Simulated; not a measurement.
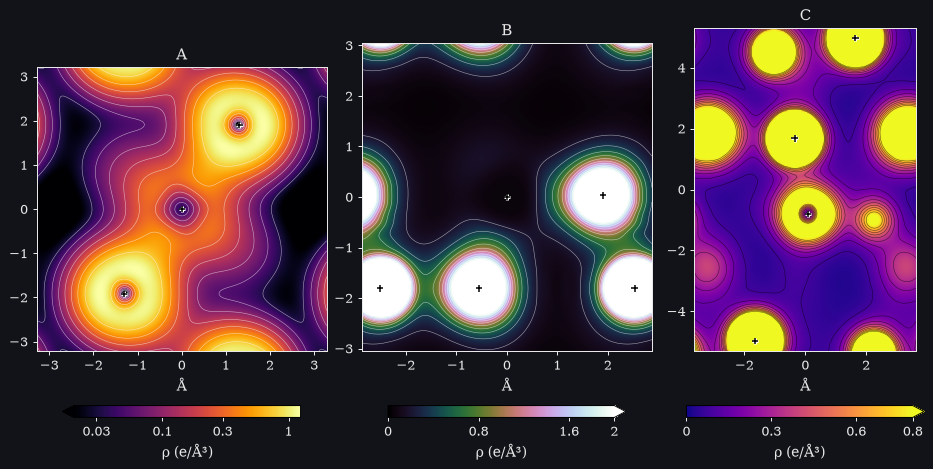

The valence electron density of 3 systems, each on a plane through atoms (crosses mark nuclei in the plane).

Level of theory: DFT, HSE06, plane waves, PAW.

System 1: Ag₃SI, the (011) plane of the conventional cell. Space group R3; started from the measured structure prototype, which need not be the ambient phase; changed on purpose from its base cell (hydrostatic strain -4.8%); computed pressure about 11 GPa in this cell.

```
CELL_PARAMETERS angstrom
6.58495 0.00000 0.00000
-3.29247 5.70273 0.00000
0.00000 0.00000 8.13075
ATOMIC_POSITIONS crystal
Ag 0.39545 0.13095 0.14489
Ag 0.06211 0.46428 0.47822
Ag 0.72878 0.79761 0.81155
Ag 0.86905 0.26450 0.14489
Ag 0.53572 0.59783 0.47822
Ag 0.20239 0.93117 0.81155
Ag 0.73550 0.60455 0.14489
Ag 0.40217 0.93789 0.47822
Ag 0.06883 0.27122 0.81155
S 0.00000 0.00000 0.05066
S 0.66667 0.33333 0.38400
S 0.33333 0.66667 0.71733
I 0.33333 0.66667 0.15024
I 0.00000 0.00000 0.48358
I 0.66667 0.33333 0.81691
```

System 2: Al₃GaN₄, the (010) plane of the conventional cell. Space group Pm; started from the ordered alloy on wurtzite lattice prototype, which need not be the ambient phase.

```
CELL_PARAMETERS angstrom
-5.03817 0.00000 -0.00157
0.00000 -3.12497 0.00000
0.00166 0.00000 5.41044
ATOMIC_POSITIONS crystal
Al 0.99695 0.00000 0.66837
Al 0.99728 0.50000 0.16509
Al 0.49770 0.50000 0.83273
Ga 0.49846 0.00000 0.33380
N 0.37453 0.00000 0.67414
N 0.37254 0.50000 0.15932
N 0.87528 0.50000 0.83287
N 0.88725 0.00000 0.33368
```

System 3: SiS₂, the (110) plane of the conventional cell. Space group P-3m1; started from the 1T (CdI2) bulk prototype, which need not be the ambient phase; changed on purpose from its base cell (epitaxial xy strain +1.0%); computed pressure about −2 GPa in this cell.

```
CELL_PARAMETERS angstrom
3.31395 0.00000 0.00000
-1.65697 2.86996 0.00000
0.00000 0.00000 5.86307
ATOMIC_POSITIONS crystal
Si 0.00000 0.00000 0.00000
S 0.33333 0.66667 0.22276
S 0.66667 0.33333 0.77724
```

### Match each panel to its system.

Panel A is system 3, SiS₂: the plane holds Si and S. Si–S (2.32 Å): ρ is about 0.64 e/Å³ halfway. Panel B is system 2, Al₃GaN₄: the plane holds Al, Ga and N. Al–N (1.90 Å): the density is about 0.68 e/Å³ at the midpoint. Panel C is system 1, Ag₃SI: the plane holds Ag and S. Ag–S (2.52 Å): ρ is about 0.41 e/Å³ halfway.

Cost: 3 timed runs behind this (HSE06 single point; inputs of 3 to 8 atoms) took 23 s to 1.7 min of wall time each, on 4 threads of Arm Neoverse V1 or Arm Neoverse V2. Launch command of the longest: `dft run input.yaml --threads 4 --pin off --max-ram 4608MiB --backend cpu --events-out ev --progress --plain --runs-dir out`. The hosts were shared with other jobs. The program was a development build.
